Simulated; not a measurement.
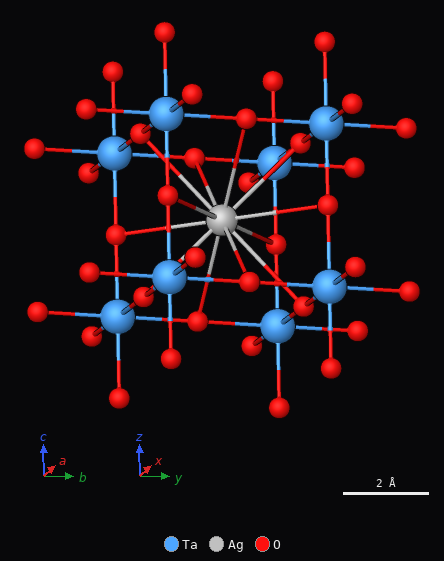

A scan of a crystal of TaAgO$_{3}$ (Pm-3m): the ratio of the cell's length along z to its lengths across, counted as 1 for the reference, is changed at fixed volume (a tetragonal or Bain path), with the atoms kept at their fractional coordinates. x, y and z are the Cartesian axes of the input. The picture shows the reference cell. The picture is a ball-and-stick view of the cell of the calculation, seen along the a axis, with a slight tilt.

These are results of DFT PBEsol, scalar-relativistic, plane waves, PAW, not measurements. Settings: plane-wave cutoff 420 eV; k-point mesh 8 × 8 × 8; occupations gaussian; smearing width 0.05 eV; no spin polarisation. Energies (free energies at the smearing named) are counted from the cell as listed in its source, which wasn't relaxed.

The input:
```yaml
crystal:
  lattice:
    - [3.99937, 0.0, 0.0]
    - [0.0, 3.99937, 0.0]
    - [0.0, 0.0, 3.99937]
  atoms:
    - { symbol: Ta, position: [0.0, 0.0, 0.0] }
    - { symbol: Ag, position: [0.5, 0.5, 0.5] }
    - { symbol: O, position: [0.0, 0.0, 0.5] }
    - { symbol: O, position: [0.0, 0.5, 0.0] }
    - { symbol: O, position: [0.5, 0.0, 0.0] }
basis:
  ecutwfc: 420
kpoints:
  mp_grid: { grid: [8, 8, 8] }
hamiltonian:
  xc: pbesol
scf:
  occupations: { method: gaussian, width: 0.05 }
output:
  forces: true
  stress: true
  eigenvalues: true
```

Predict the energy profile (the relative ratio: 0.650, 0.707, 0.780, 0.850, 0.920, 0.960, 1.000, 1.050, 1.100, 1.200, 1.300, 1.414, 1.500).

Answer.
```
axial ratio over its reference value  energy change (meV/atom)
                               0.650                      2914
                               0.707                      1672
                               0.780                       728
                               0.850                       268
                               0.920                        62
                               0.960                        14
                               1.000                         0
                               1.050                        18
                               1.100                        64
                               1.200                       221
                               1.300                       445
                               1.414                       771
                               1.500                      1062
```

The lowest computed point lies at the relative ratio 1.00 (0 meV/atom). At the ends of the scan the energy is 2914 meV/atom (0.65) and 1062 meV/atom (1.50). The unrelaxed reference is under a pressure of −7.4 GPa. The distortion takes the space group from Pm-3m to P4/mmm. At the relative ratio 1.50 the cell of the drawing goes a 3.999 → 3.494 Å, b 3.999 → 3.494 Å, c 3.999 → 5.241 Å. The band gap on the mesh, 1.57 eV in the reference, closes at 0.65, 1.30, 1.414, 1.50.

As a plot:

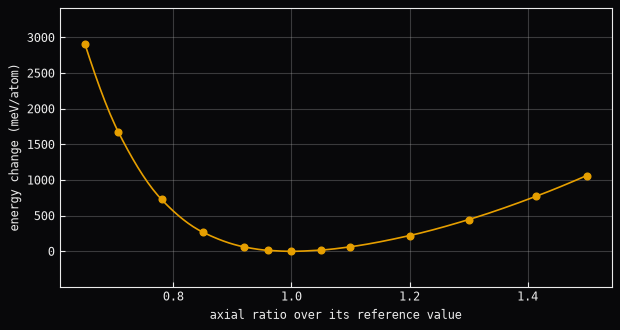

Timing: 13 of the runs behind this (PBEsol single point; inputs of 5 atoms) took 2 to 4.4 s of wall time each (median 3.6 s), on one thread (processor not recorded). The program was a development build.
